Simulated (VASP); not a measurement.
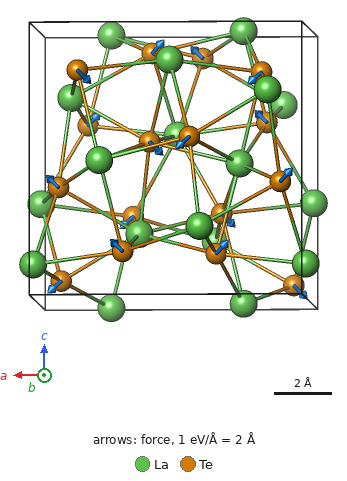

Starting geometry of a crystal of La3Te4 (set up in I-43d) with the computed forces as blue arrows. The picture is a ball-and-stick view of the conventional cell (2 times the calculation's cell), seen from a free direction. Lengths and directions refer to the drawn axes.

The run lets cell and atoms move.

Computed with VASP 6.6.1, Kohn-Sham DFT of a periodic cell, LDA, VASP PAW LDA potentials, recommended.

Input file:
```
SYSTEM = La3Te4
PREC     = Accurate       ! precision mode
ENCUT    = 600            ! plane-wave cutoff, eV
EDIFF    = 1E-6           ! SCF threshold, eV
ISMEAR   = 1              ! smearing method
SIGMA    = 0.1            ! smearing width, eV
LREAL    = .False.        ! projectors in reciprocal space
LASPH    = .True.         ! aspherical terms in the spheres
NELM     = 80             ! most SCF steps
ALGO     = Normal         ! electronic algorithm
ISIF     = 3              ! what is computed and relaxed
LWAVE    = .False.        ! write WAVECAR
LCHARG   = .False.        ! write CHGCAR
GGA      = CA             ! functional
IBRION   = 2              ! ionic algorithm
NSW      = 90             ! ionic steps
EDIFFG   = -0.01          ! ionic threshold
KPAR     = 4
```

Command:
```bash
cat potpaw_LDA.64/La/POTCAR potpaw_LDA.64/Te/POTCAR > POTCAR
mpirun -np 4 vasp_std > vasp.out
```

Is this structure relaxed? If not, where do the atoms go?

It isn't relaxed: the largest force vector, on Te atoms, is 0.41 eV/Å. The atoms end up moving mostly along the starting forces (cosine between the two patterns 1.00). The largest moves relative to the cell, 0.088 Å, are those of Te atoms. La stays in place. The volume changes by −5.1 %, with a = b = c 9.619 → 9.451 Å (−1.7 %). Among the contacts that change: La–Te 3.326 → 3.213 Å. The space group stays I-43d (No. 220). After 7 geometry steps the energy has fallen by 28.3 meV per atom. Largest force component: 0.23 eV/Å at the start, 0.0016 eV/Å at the end. Pressure: −3.13 GPa at the start and 0.00 GPa at the end. It ran on 4 threads of Intel(R) Xeon(R) 6975P-C (Granite Rapids), with other jobs on the host.

Run time: the LDA cell relaxation behind this (14 atoms in its input) took 29 min of wall time on 4 MPI ranks of Intel Xeon 6975P-C (Granite Rapids). The machine was shared with other jobs, which can slow a run.
